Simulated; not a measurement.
# SrF$_{2}$: what the fields show

Input file:

```
crystal:
  lattice:
    - [0.0, 2.9190045332, 2.9190045332]
    - [2.9190045332, 0.0, 2.9190045332]
    - [2.9190045332, 2.9190045332, 0.0]
  atoms:
    - { symbol: Sr, position: [0.0, 0.0, 0.0] }
    - { symbol: F, position: [0.75, 0.75, 0.75] }
    - { symbol: F, position: [0.25, 0.25, 0.25] }
hamiltonian:
  xc: pbe
  pseudopotentials: { kind: nc, source: spms }
kpoints:
  mp_grid: { grid: [8, 8, 8] }
scf:
  occupations: { method: fermi_dirac, width: 0.05 }
output:
  forces: true
  stress: true
  eigenvalues: true
  write_density: true
  write_potential: true
  elf: true
  volumetric_format: npy
```

Launched as:

```sh
dft run input.yaml --threads 2 --pin off --max-ram 5120MiB --backend cpu --events-out ev --progress --plain --runs-dir out
```

Below, planes, directions and counts refer to the conventional cell (a = 5.84 Å, b = 5.84 Å, c = 5.84 Å, α = 90.00°, β = 90.00°, γ = 90.00°).

Space group Fm-3m.

Theory: the program Kohn-Sham DFT of a periodic cell, PBE, SPMS NC.

The density is the valence pseudo-density of a pseudopotential calculation; it isn't the true density close to the nuclei.

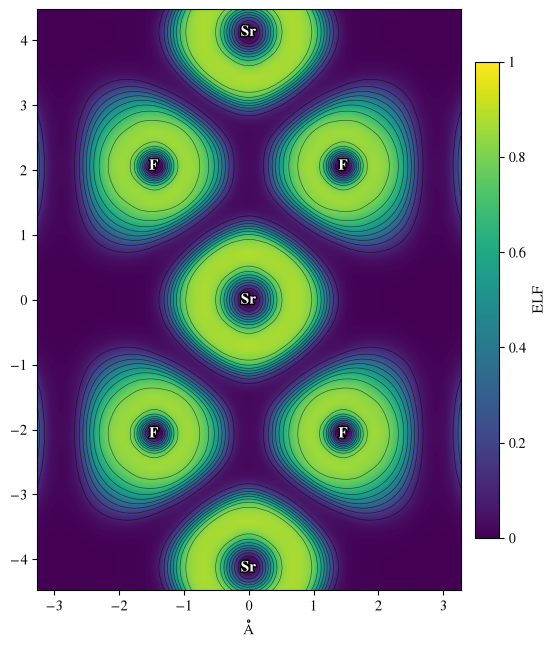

Figure 1. ELF on the (110) plane of the conventional cell.

**Interpret the plot.**

- The section cuts through Sr and F sites.
- Sr–F (2.53 Å): the ELF is about 0.05 at the midpoint: a largely ionic contact.
- The features right at Sr lie inside the core regions, where the map follows smoothed inner orbitals and isn't to be read closely.

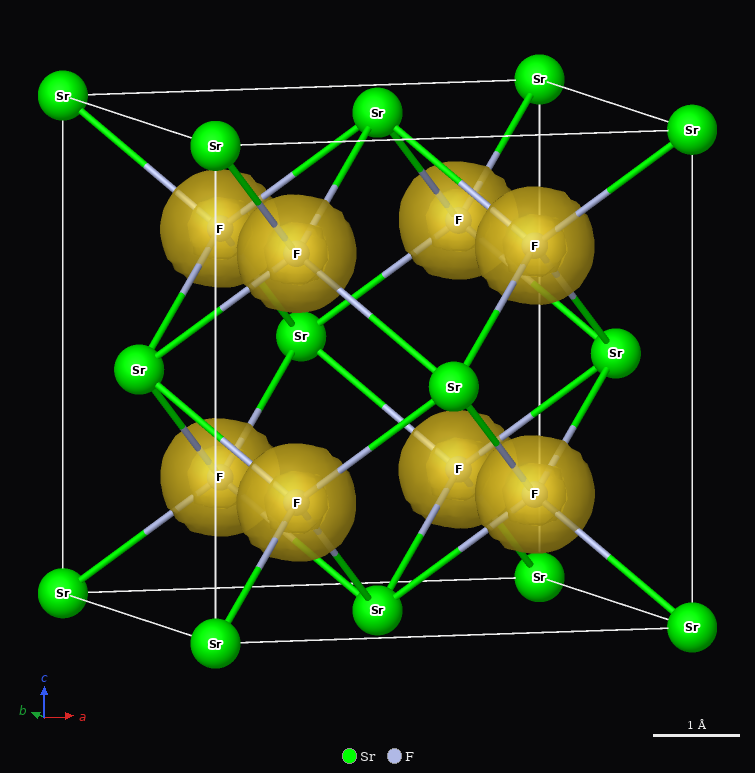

Figure 2. Isosurface of the electron localisation function at 0.8 (yellow), seen slightly off an axis. Only the valence region is drawn (cores and ρ < 0.01 e/Å³ removed). Sticks mark near contacts.

**Identify the bonds, lone pairs and shells in this picture.**

The ELF exceeds this value in eight regions wrapped around F (the valence shell of each), counted in one cell of 12 atoms. Regions shared between cells count once.

**Does the calculation make it a metal, or give it a gap?**

It is gapped, with a Kohn–Sham gap of 6.9 eV on the k-point mesh (the band edges may lie off the mesh, which would make the gap smaller).

Time and hardware: the PBE single point behind this (3 atoms in its input) needed 4.7 s on 2 threads of AMD EPYC 7R43 (Zen 3), with a peak memory of 0.44 GiB. The host was shared, and the program was a development build.
